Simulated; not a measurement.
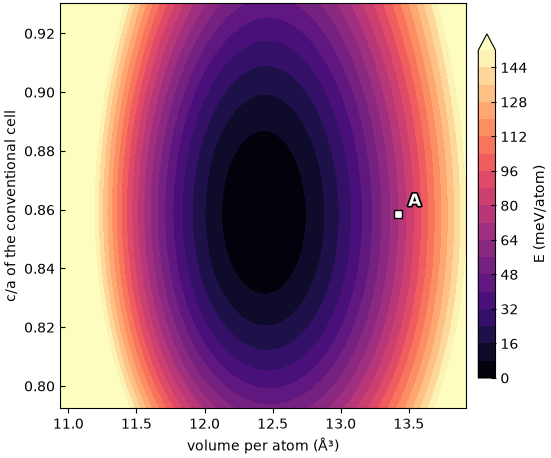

BW₂ (I4/mcm, No. 140; 6 atoms in the cell). The energy is mapped over volume and the cell's shape. Coordinates scanned: (1) volume per atom; (2) c/a of the conventional cell. Nothing is relaxed (fractional coordinates fixed). The grid has 7 × 7 points. Points are written as (first, second). All energies are given in meV/atom relative to the lowest grid point. All numbers below come from an electronic-structure code, DFT PBE, scalar-relativistic, plane waves, PAW. Settings: cutoff 520 eV, k-mesh 12×12×12, gaussian smearing 0.15 eV, no spin polarisation.

In the figure: filled contours, one colour for all values above the top of the scale, the point A. Between grid points the surface is interpolated.

Q: Which way does the force act at A, and how strong is it?

A: A, at (13.42 Å³, 0.858), is not a stationary point. The computed force is 135 meV/atom for each Å³ towards smaller values of volume per atom and nearly zero along c/a of the conventional cell.

Timing: the run behind this (6 atoms in its input) needed 13 min on 4 threads of Arm Neoverse N1. Command: `dft run input.yaml --threads 4 --pin off --max-ram 8192MiB --backend cpu --events-out ev --progress --plain --runs-dir out`. The host was shared, and the program was a development build.
